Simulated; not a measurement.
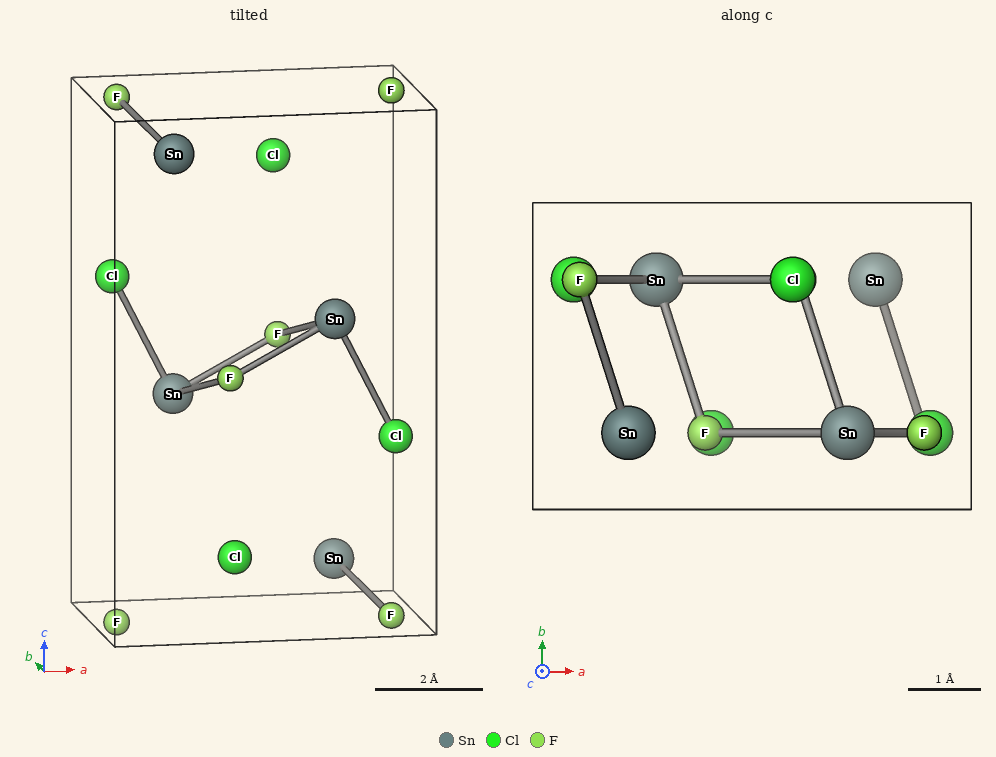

The crystal in a ball-and-stick representation, seen slightly off an axis and along the c axis. Lines trace the edges of the conventional unit cell. Cell: a = 6.133 Å, b = 4.290 Å, c = 10.023 Å, α = 90.00°, β = 90.00°, γ = 90.00°.

In words:

Composition: SnClF. Space group Pnma (No. 62), lattice primitive orthorhombic. One cell contains 4 Sn, 4 Cl, 4 F, 12 atoms in all. Within bonding distance, the neighbour counts come to Sn 4, Cl 1 and F 3.

The structure comes from a structure listed in the Materials Project. It was relaxed with DFT, PBEsol, plane waves, PAW.

The PBEsol relaxation behind this (12 atoms in its input) took 58 s of wall time on 4 threads of Arm Neoverse V2, with a peak memory of 0.96 GiB. The host was shared with other jobs. The program was a development build.
